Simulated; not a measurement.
System: TePt, space group R-3m (No. 166).

Structure:
```yaml
crystal:
  lattice:
    - [3.97984, 0.00000, 0.00000]
    - [-1.98992, 3.44665, 0.00000]
    - [0.00000, 0.00000, 20.64741]
  atoms:
    - { symbol: Te, position: [0.66667, 0.33333, 0.92901] }
    - { symbol: Te, position: [0.66667, 0.33333, 0.73766] }
    - { symbol: Te, position: [0.33333, 0.66667, 0.26234] }
    - { symbol: Te, position: [0.33333, 0.66667, 0.07099] }
    - { symbol: Te, position: [0.00000, 0.00000, 0.59568] }
    - { symbol: Te, position: [0.00000, 0.00000, 0.40432] }
    - { symbol: Pt, position: [0.00000, 0.00000, 0.86928] }
    - { symbol: Pt, position: [0.33333, 0.66667, 0.79739] }
    - { symbol: Pt, position: [0.66667, 0.33333, 0.20261] }
    - { symbol: Pt, position: [0.00000, 0.00000, 0.13072] }
    - { symbol: Pt, position: [0.33333, 0.66667, 0.53594] }
    - { symbol: Pt, position: [0.66667, 0.33333, 0.46406] }
```

How it was computed, with an electronic-structure code: energy, stress and cell of a relaxed crystal along a series of strains, atoms and what the cell freedom names relaxed within the symmetry; plane waves with PAW datasets, Γ-centred k mesh; energies extrapolated to zero smearing. Level: r2SCAN, no spin polarisation.

wave cutoff 500 eV; k mesh 12×12×2; occupations Gaussian; smearing width 0.1 eV; strain kind biaxial in the ab plane; cell freedom length and tilt of c free.

Describe the result: the energy change and volume change against strain. The strain takes the values −2, −1, 0, 1, 2 %.

The energy rises on both sides of the starting structure, which is therefore a minimum along this path. The energy change is 8.98 meV/atom at strain −2 % and 9.74 meV/atom at 2 %; the lowest computed point is at strain 0 % (0.00 meV/atom). The volume change rises from −1.07 % at strain −2 % to 1.56 % at 2 %. The solid is metallic at every point.

```json
{"strain (%)": "-2", "energy change (meV/atom)": "8.98", "volume change (%)": "-1.07"}
{"strain (%)": "-1", "energy change (meV/atom)": "2.34", "volume change (%)": "-0.52"}
{"strain (%)": "0", "energy change (meV/atom)": "0.00", "volume change (%)": "0.00"}
{"strain (%)": "1", "energy change (meV/atom)": "2.42", "volume change (%)": "0.77"}
{"strain (%)": "2", "energy change (meV/atom)": "9.74", "volume change (%)": "1.56"}
```

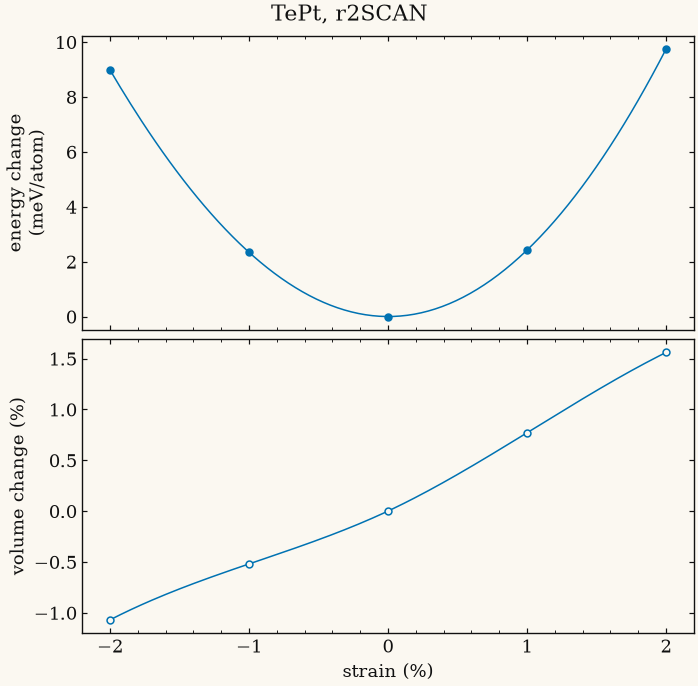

Wall time of the runs with 12 atoms in the input: r2SCAN single point, 42 s; r2SCAN cell relaxation (4 runs), 4.8 to 5.8 min each. They ran on one thread of AMD EPYC 9R45 (Zen 5). Launch command: `dft run input.yaml --threads 1 --pin off --max-ram 2560MiB --backend cpu --events-out ev --progress --plain --runs-dir out`. The times give a sense of scale, and aren't a controlled comparison. The hosts were shared with other jobs. The program was a development build.
